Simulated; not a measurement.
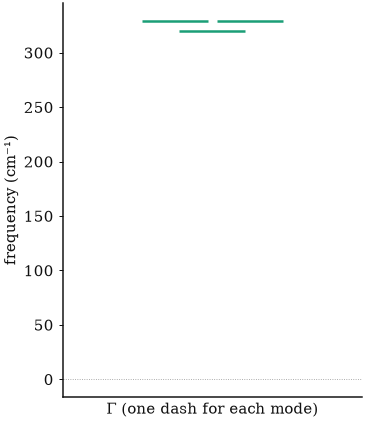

Plotted: zone-centre optical phonon frequencies (the three acoustic modes are left out).

How it was computed, with an electronic-structure code: harmonic phonon frequencies at the zone centre with atoms at rest in the given cell, without the long-range term of polar modes, the three translations left out, imaginary frequencies are negative; plane waves with PAW datasets, Γ-centred k mesh. Level: LDA, no spin polarisation.

**For which of these solids was it computed?**
A. HfS, P-6m2 (No. 187), 16.3 Å³/atom
B. Al₂Ru, Fddd (No. 70), 13.4 Å³/atom
C. Ti₃AlC, Pm-3m (No. 221), 13.9 Å³/atom

A, HfS: modes from 320.3 to 329.3 cm⁻¹. The others give: Al₂Ru, modes from 134.9 to 475.2 cm⁻¹; Ti₃AlC, modes from 230.9 to 719.5 cm⁻¹.

For Al₂Ru, limits of the calculation: a crossing between the sampled k points may be missed.

For HfS, limits of the calculation: metal sensitive to the k mesh.

For Ti₃AlC, limits of the calculation: metal sensitive to the k mesh.

Run times: 3 timed runs behind this (LDA phonon) needed 28 s to 2.2 min of wall time each, on 1 to 2 threads of various AMD EPYC and Intel Xeon processors. The hosts were shared, so the times are rough. The program was a development build.
